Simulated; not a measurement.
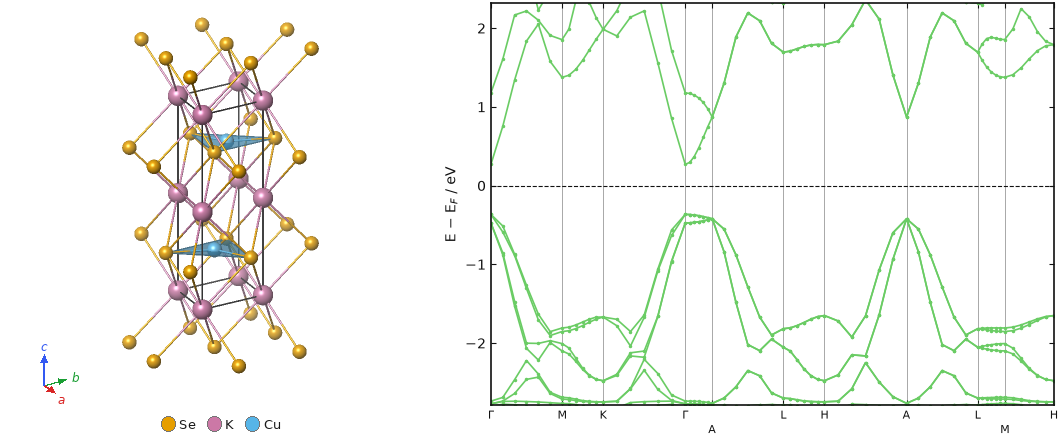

The picture comes from a calculation with the program.

Band structure, beside the structure. Energies are counted from the Fermi level. The path runs straight from each named point to the next. The path has few k points, so lines between them are rough.

Input of the run:

```
crystal:
  lattice:
    - [4.174133, 0.0, 0.0]
    - [-2.087066, 3.614909, 0.0]
    - [0.0, 0.0, 9.526609]
  atoms:
    - { symbol: Se, position: [0.3333, 0.6667, 0.25] }
    - { symbol: Se, position: [0.6666, 0.3333, 0.75] }
    - { symbol: K, position: [0.0, 0.0, 0.0] }
    - { symbol: K, position: [0.0, 0.0, 0.5] }
    - { symbol: Cu, position: [0.3333, 0.6667, 0.75] }
    - { symbol: Cu, position: [0.6666, 0.3333, 0.25] }
  symmetry: { tolerance: 0.0003 }
kpoints:
  mp_grid: { grid: [7, 7, 3], shift: [0, 0, 0] }
  band_path:
    path:
      - [0.0, 0.0, 0.0]
      - [0.4999998, 2.6e-07, 0.0]
      - [0.3333332, 0.33333373, 0.0]
      - [0.0, 0.0, 0.0]
      - [0.0, 0.0, 0.5]
      - [0.4999998, 2.6e-07, 0.5]
      - [0.3333332, 0.33333373, 0.5]
      - [0.0, 0.0, 0.5]
      - [0.4999998, 2.6e-07, 0.5]
      - [0.4999998, 2.6e-07, 0.0]
      - [0.3333332, 0.33333373, 0.5]
    npoints: 6
magnetization:
  spin_polarized: false
scf:
  occupations: { method: fermi_dirac, width: 0.0561 }
  lower_state_search: "off"
  max_iter: 200
hamiltonian:
  pseudopotentials: { kind: paw }
  xc: r2scan
basis:
  ecutwfc: 500
  fft_grid_basis: typed
output:
  forces: true
  stress: true
  eigenvalues: true
  bader: true
  populations: true
  elf: true
  write_potential: true
  volumetric_format: npy
  dos:
    e_range: [-12, 8]
    de: 0.05
    projected: { site_lists: { Cu: [Cu], K: [K], Se: [Se] } }
checkpoint:
  read: saved_state
```

### What does the band structure say about the gap?

A semiconductor. The gap along this path is 0.64 eV and direct: both edges lie at Γ.

### What are the direct gaps at Γ, L and M?

The direct gaps are 0.64 eV at Γ, 3.51 eV at L and 3.18 eV at M.

### How many bands meet at the valence-band top?

Two bands meet at the valence-band top at Γ: it is doubly degenerate (spin aside). The next level lies only 0.11 eV lower.

The run behind this (6 atoms in its input) took 60 s (wall time) on one thread (processor not recorded). The program was a development build.
